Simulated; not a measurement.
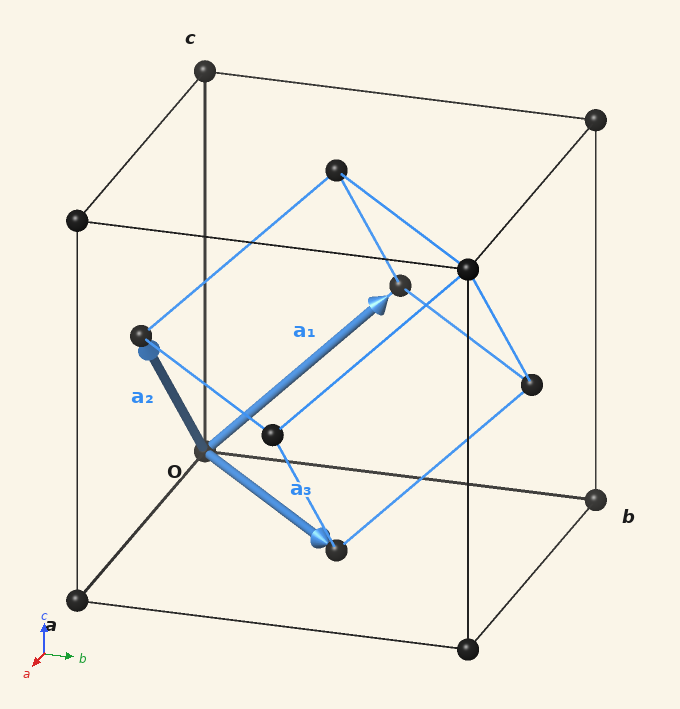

The conventional cell (thin) and a primitive cell (coloured, vectors a₁, a₂, a₃), with the lattice points alone. Crystal: ZrB₁₂, coordinates from a relaxation with the program, DFT PBE, scalar-relativistic, plane waves, PAW. The drawing is computed from the coordinates (standard cell, symmetry found to 0.002 Å).

a = 7.401 Å, b = 7.401 Å, c = 7.401 Å, α = 90.00°, β = 90.00°, γ = 90.00°.

Q: What is the centring, and how are the primitive vectors built?

A: F, face-centred cubic, with lattice points at (0, 0, 0), (1/2, 1/2, 0), (1/2, 0, 1/2), (0, 1/2, 1/2). a₁ = 1/2 b + 1/2 c; a₂ = 1/2 a + 1/2 c; a₃ = 1/2 a + 1/2 b.

Q: Give the primitive cell's size and content.

A: Edges 5.233, 5.233, 5.233 Å; angles 60.00°, 60.00°, 60.00°; volume 101.33 Å³, 1/4 of the conventional cell; 13 of its 52 atoms.

Timing: the PBE cell relaxation behind this (13 atoms in its input) took 95 s (wall time) on one thread (processor not recorded). The program was a development build.
